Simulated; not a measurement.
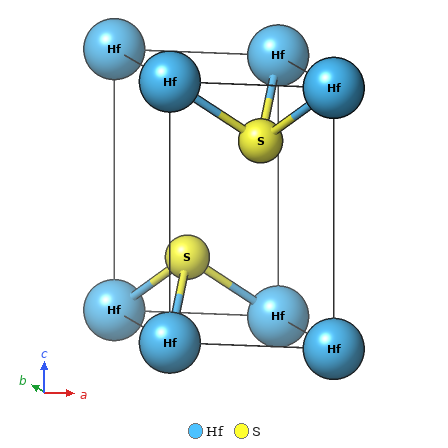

System: HfS₂, space group P-3m1 (No. 164). The picture shows the conventional cell.

Starting cell:
```yaml
crystal:
  lattice:
    - [3.60586, 0.00000, 0.00000]
    - [-1.80293, 3.12277, 0.00000]
    - [0.00000, 0.00000, 5.77039]
  atoms:
    - { symbol: Hf, position: [0.00000, 0.00000, 0.00000] }
    - { symbol: S, position: [0.66667, 0.33333, 0.74761] }
    - { symbol: S, position: [0.33333, 0.66667, 0.25239] }
```

One of the inputs:
```
crystal:
  lattice:
    - [3.63966418, 0.0, 0.0]
    - [-1.81983209, 3.1520416411, 0.0]
    - [0.0, 0.0, 6.05556247]
  atoms:
    - { symbol: Hf, position: [0.0, 0.0, 0.0] }
    - { symbol: S, position: [0.66666667, 0.33333333, 0.76395205] }
    - { symbol: S, position: [0.33333333, 0.66666667, 0.23604795] }
basis:
  ecutwfc: 420
kpoints:
  mp_grid: { grid: [12, 12, 6] }
hamiltonian:
  xc: pbe
  dispersion: d3bj
scf:
  occupations: { method: gaussian, width: 0.02 }
output:
  forces: true
  stress: true
  eigenvalues: true
  write_density: true
  write_potential: true
  elf: true
  volumetric_format: npy
relax:
  adjacent_minimum: "off"
  f_tol: 0.005
  max_steps: 80
  cell: { stress_tol: 0.05 }
```

Run as:
```bash
dft run input.yaml --threads 1 --pin off --max-ram 2560MiB --backend cpu --events-out ev --progress --plain --runs-dir out
```

How it was computed, with an electronic-structure code: third-order Birch-Murnaghan fit to density functional energies at scaled volumes of the given relaxed cell, shape and atoms relaxed at each volume; energies count from the fitted minimum; plane waves with PAW datasets, Γ-centred k mesh. Level: PBE with D3(BJ), no spin polarisation.

```
       setting     value
   wave cutoff    420 eV
        k mesh   12×12×6
   occupations  Gaussian
smearing width   0.02 eV
```

What does the calculation give for the energy above the minimum, pressure and gap on the k mesh against volume? The volume takes the values 19.060, 19.709, 20.359, 21.009, 21.659, 22.308, 22.958, 23.825 Å³/atom.

A third-order Birch–Murnaghan fit gives V0 = 21.66 Å³/atom, B0 = 31.1 GPa. The energy above the minimum is 47.5 meV/atom at volume 19.060 Å³/atom and 14.5 meV/atom at 23.825 Å³/atom; the lowest computed point is at volume 21.659 Å³/atom (−0.1 meV/atom), and no other minimum shows. The pressure falls from 7.06 GPa at volume 19.060 Å³/atom to −1.66 GPa at 23.825 Å³/atom, and changes sign near 21.65 Å³/atom. The gap on the k mesh stays open and runs from 0.149 eV at volume 19.060 Å³/atom to 1.177 eV at 23.825 Å³/atom.

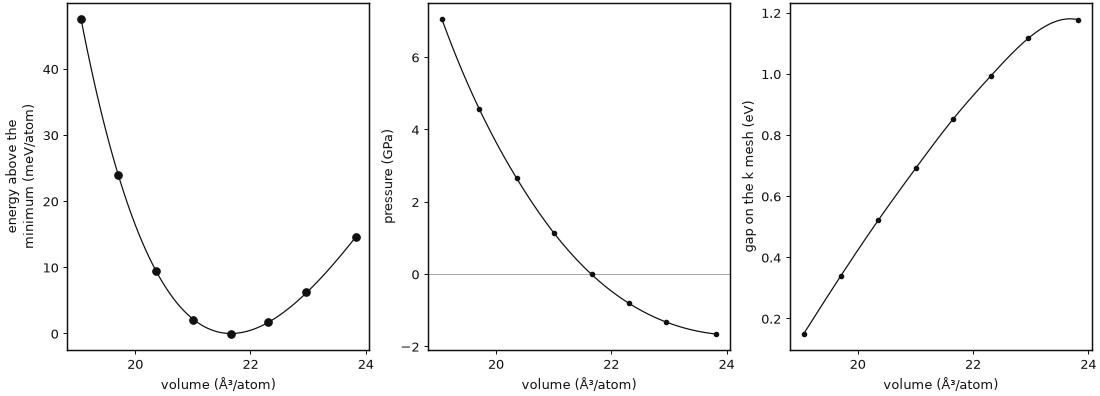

Keep in mind: a crossing between the sampled k points may be missed; pressure derivative unusual.

Wall time of the runs with 3 atoms in the input, where recorded: PBE+D3(BJ) fixed-volume relaxation (7 runs), 17 to 28 s each; PBE+D3(BJ) cell relaxation, 49 s. They ran on one thread of Arm Neoverse V2. The times give a sense of scale, and aren't a controlled comparison. The hosts were shared with other jobs. The program was a development build.
